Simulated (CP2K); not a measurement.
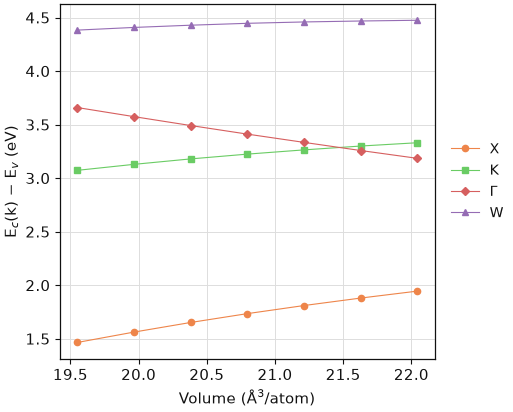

Lowest conduction level at each named k point, counted from the valence-band top at X.

System: rocksalt BaO, space group Fm-3m, 2 atoms in the primitive cell. The cell is scaled uniformly. Method: PBEsol, POTENTIAL_UZH Ba GTH-PBE-q10, O GTH-PBE-q6; TZVP-MOLOPT-PBE-GTH basis, no spin polarisation, no spin-orbit coupling, 8×8×8 k mesh (CP2K).

Question: How does each level move from 19.55 Å³/atom to 22.04 Å³/atom?

Answer: X rises by 0.48 eV, K rises by 0.26 eV, Γ falls by 0.48 eV and W rises by 0.09 eV.

Question: What are the deformation potentials dE/d ln V?

Answer: Straight lines against ln V have slopes of +4.0 eV at X, +2.1 eV at K, −4.0 eV at Γ and +0.8 eV at W.

Question: Which of these conduction levels is lowest, and does that change?

Answer: The lowest is the one at X, over the whole range, so among these points the gap stays direct.

The values:
| volume | X (eV) | K (eV) | Γ (eV) | W (eV) |
| --- | --- | --- | --- | --- |
| 19.55 Å³/atom | 1.46 | 3.07 | 3.66 | 4.38 |
| 19.96 Å³/atom | 1.56 | 3.13 | 3.57 | 4.41 |
| 20.38 Å³/atom | 1.65 | 3.18 | 3.49 | 4.43 |
| 20.80 Å³/atom | 1.73 | 3.22 | 3.41 | 4.45 |
| 21.21 Å³/atom | 1.81 | 3.26 | 3.33 | 4.46 |
| 21.63 Å³/atom | 1.88 | 3.30 | 3.26 | 4.47 |
| 22.04 Å³/atom | 1.94 | 3.33 | 3.18 | 4.47 |

The potentials were made for another functional. The basis of atomic orbitals isn't converged, which shifts gaps and empty levels. Spin-orbit coupling is left out, which matters for Ba. LDA, GGA and most meta-GGA functionals understate gaps.

Timing: 7 timed runs behind this (PBEsol single point; inputs of 2 atoms) took 52 to 79 s of wall time each (median 59 s), on 2 threads of Arm Neoverse V2. Launch command: `OMP_NUM_THREADS=2 cp2k.psmp -i bao_eos.inp -o bao_eos.out`. The hosts were shared with other jobs, which can slow a run.
